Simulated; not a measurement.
```
Na Fe As
1.0
     3.78763    0.00000    0.00000
     0.00000    3.78763    0.00000
     0.00000    0.00000    7.45063
Na Fe As
2 2 2
Direct
  0.00000 0.50000 0.35331
  0.50000 0.00000 0.64669
  0.00000 0.00000 0.00000
  0.50000 0.50000 0.00000
  0.50000 0.00000 0.19674
  0.00000 0.50000 0.80326
```

Space group P4/nmm; a cell that goes back to a database of computed crystals (as listed there, or changed since), not necessarily the ambient phase; the SCF solution may not be the lowest one; the program warned that another magnetic order may lie lower; spin-polarised.

These are results of DFT PBE, scalar-relativistic, plane waves, PAW, not measurements.

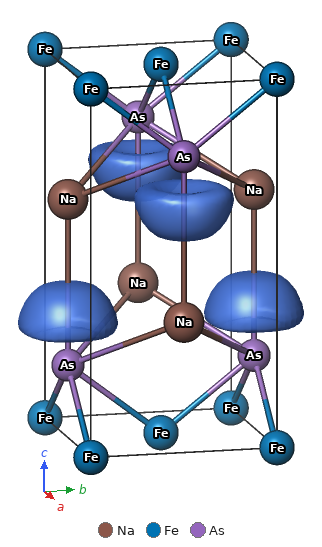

NaFeAs. Isosurface of the ELF at 0.7 (blue), seen slightly off an axis. Core shells and regions of very low density are left out. Sticks mark near contacts.

Core electrons are frozen (PAW), and the valence fields are smoothed inside the atomic spheres.

Describe the localisation domains.

Answer. At this value the surface marks out two lobes of the valence shell of As pointing towards Na, counted in one cell of 6 atoms. Any copies at cell faces, edges or corners count once. Along the contacts the grid gives the following. Fe–As (2.39 Å): the ELF is about 0.45 at the midpoint. Na–As (2.92 Å): the ELF is about 0.40 at the midpoint.

Cost: a run of the PBE cell relaxation behind this (6 atoms in its input) took 32 min on 2 threads of Intel Xeon at 2.5 GHz (Skylake/Cascade Lake), with a peak memory of 0.93 GiB. Command: `dft run input.yaml --threads 2 --pin off --max-ram 5120MiB --backend cpu --events-out ev --progress --plain --runs-dir out`. The host was shared with other jobs. The program was a development build.
